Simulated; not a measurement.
The coordinates of a crystal:

```
W S
1.0
     6.29029    0.00000    0.00000
     0.00000    3.15800    0.00000
    -2.09676    0.00000    6.16333
W S
2 4
Direct
  0.00000 0.00000 0.00000
  0.50000 0.50000 0.00000
  0.24970 0.00000 0.74910
  0.91900 0.50000 0.25700
  0.74970 0.50000 0.74910
  0.41900 0.00000 0.25700
```

### Summarise the structure in words.

The formula is WS2. The lattice is base-centred monoclinic and the space group Cm (No. 8). Atoms per cell: 6 (2 W, 4 S). Around each W lie six S in a distorted trigonal prismatic arrangement at 2.45 to 2.63 Å. Each S atom is coordinated by three W in a trigonal pyramidal arrangement at 2.45 to 2.63 Å. Some metal-metal contacts may not be counted. The contacts within bonding distance build WS2 layers parallel to (001).

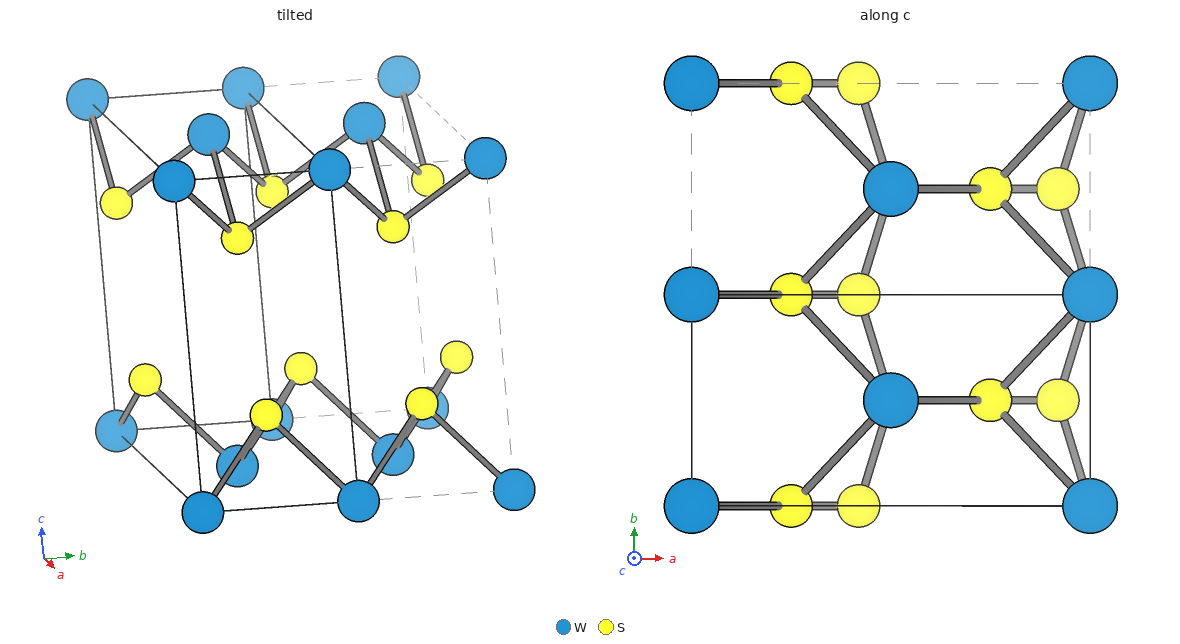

Crystal structure, ball-and-stick style, seen slightly off an axis and along the c axis. The picture spans 1×2×1 cells, one conventional unit cell being drawn with solid lines.

Provenance: a structure as deposited in the Crystallography Open Database. The cell was then strained or its atoms displaced on purpose. An electronic-structure calculation with the program was run on it.

At this level of theory the cell isn't at rest (stretched, at -16 GPa and forces up to 1.5 eV/Å), so its distances can differ from those at equilibrium, the more so the softer the solid.

The PBEsol single point behind this (3 atoms in its input) needed 1.8 min on one thread of Arm Neoverse V1, with a peak memory of 1 GiB. The command was `dft run input.yaml --threads 1 --pin off --max-ram 2560MiB --backend cpu --events-out ev --progress --plain --runs-dir out`. The host was shared, and the program was a development build.
